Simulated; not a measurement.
**AlN: density, localisation and related maps**

Input

```
crystal:
  lattice:
    - [0.0, -2.0353166207, -2.0353166207]
    - [0.0, 2.0353166207, -2.0353166207]
    - [4.0706332413, 0.0, 0.0]
  atoms:
    - { symbol: Al, position: [0.5289881188, 0.4710118812, 0.0] }
    - { symbol: Al, position: [-0.0289881188, 0.0289881188, 0.5] }
    - { symbol: "N", position: [0.4894833559, 0.5105166441, 0.5] }
    - { symbol: "N", position: [0.0105166441, 0.9894833559, 0.0] }
basis:
  ecutwfc: 520.0
kpoints:
  mp_grid: { grid: [8, 8, 6] }
hamiltonian:
  xc: pbe
  pseudopotentials: { kind: paw }
scf:
  occupations: { method: gaussian, width: 0.05 }
output:
  forces: true
  stress: true
  eigenvalues: true
  write_density: true
  write_potential: true
  elf: true
  volumetric_format: npy
```

Launched as:

```sh
dft run input.yaml --threads 1 --pin off --max-ram 2048MiB --backend cpu --events-out ev --progress --plain --runs-dir out
```

Below, planes, directions and counts refer to the conventional cell (a = 4.07 Å, b = 4.07 Å, c = 4.07 Å, α = 90.00°, β = 90.00°, γ = 90.00°).

Space group Cmcm; a structure from a database of computed crystals, not necessarily the ambient phase; changed on purpose from its base cell (mode 4 frozen in at -0.118 Å, equal normal strain along x, y and z +0.0000); not relaxed (largest force 1.2 eV/Å).

Computed with DFT PBE, scalar-relativistic, plane waves, PAW.

The density is the valence pseudo-density of a PAW calculation; it isn't the true density close to the nuclei.

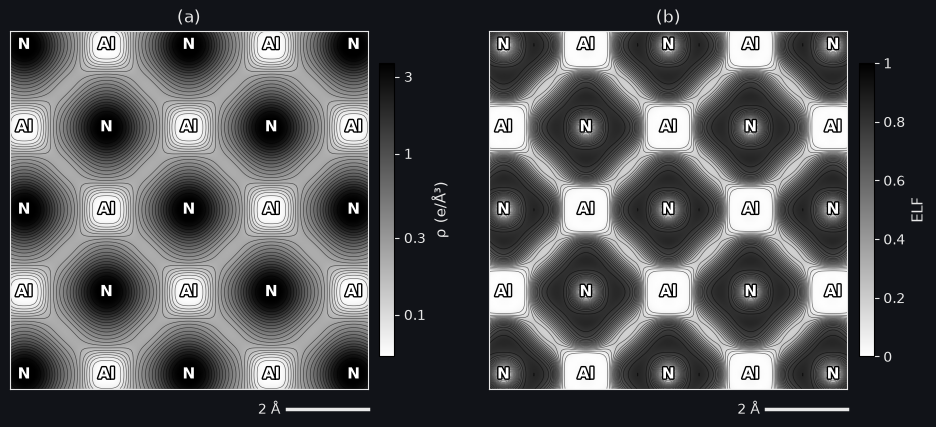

Figure 1. (a) valence pseudo-density; (b) ELF on the (010) plane of the conventional cell.

Q: Describe what can be read from this map.

A:
- The plane passes through Al and N nuclei.
- Al–N (2.04 Å): the density is about 0.51 e/Å³ at the midpoint; the ELF peaks at about 0.85 in the valence shell of N, 0.8 Å from its nucleus, and is about 0.80 at the midpoint.
- Between the atoms the lowest density in this plane is 0.2 e/Å³.

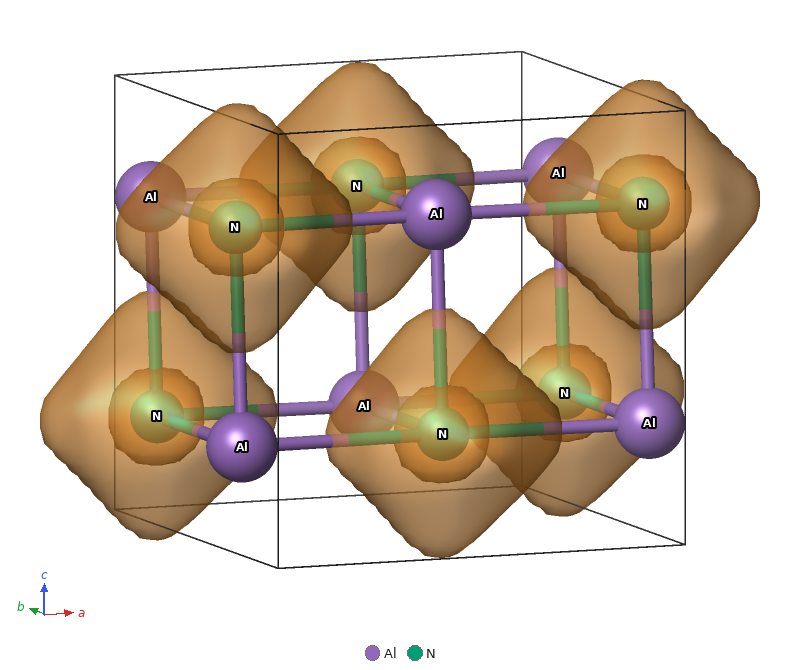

Figure 2. Isosurface of the electron localisation function at 0.7 (orange), seen slightly off an axis. Core shells and regions of very low density are left out. Sticks mark near contacts.

Q: Where are the electrons localised?

A: The surface consists of four regions on N in which the atom's valence shell and bonds are merged, counted in one cell of 8 atoms. Any copies at cell faces, edges or corners count once.


Al–N (1.96 Å): the ELF peaks at about 0.85 in the valence shell of N, 0.8 Å from its nucleus, and is about 0.80 at the midpoint.

Q: Metal or insulator at this level of theory?

A: It is gapped, with a Kohn–Sham gap of 4.4 eV at the computed k-points (the band edges may lie off the mesh, which would make the gap smaller).

The PBE single point behind this (4 atoms in its input) took 6.3 s (wall time) on one thread of Arm Neoverse N1, with a peak memory of 0.31 GiB. The host was shared, and the program was a development build.
